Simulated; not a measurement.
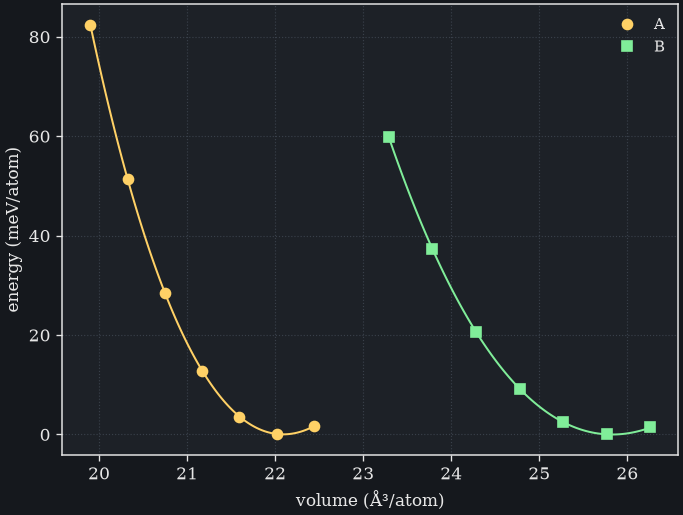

The figure compares two calculations of the energy against volume, each curve from its own zero. The first is for ScTe, space group P6_3/mmc (No. 194).

The cell holds 4 atoms.

Computed with an electronic-structure code: plane-wave DFT, no spin polarisation; energies at scaled volumes of the given cell, shape and fractions fixed, counted from the fit's minimum, third-order Birch-Murnaghan fit. Level: PBE.

k mesh 8×8×4; occupations Fermi–Dirac; smearing width 0.05 eV; potentials built-in PAW; wave cutoff 420 eV; density cutoff 1680 eV.

In the second, Sc is replaced by Pd on all its sites, which gives TePd in the same structure. The second calculation uses k mesh 7×7×5.

Question: Which of A and B is the second calculation, and what did the change do?

Answer: A. The equilibrium volume falls from 25.83 to 22.09 Å³/atom (−14 %) and the bulk modulus rises from 64.0 to 98.2 GPa (+53 %).

For both, limits of the calculation: the atomic fractions, and in a volume scan the shape, are frozen while scaling, which makes layered, chain and framework solids too stiff.

V0 and the bulk modulus come from third-order Birch–Murnaghan fits.

Time and hardware: of two timed runs behind this (PBE equation of state; inputs of 4 atoms), the shorter took 21 s of wall time and the longer 51 s, on 1 to 2 threads of Arm Neoverse V2 or Intel Xeon at 2.3 GHz. The hosts were shared, and the program was a development build.
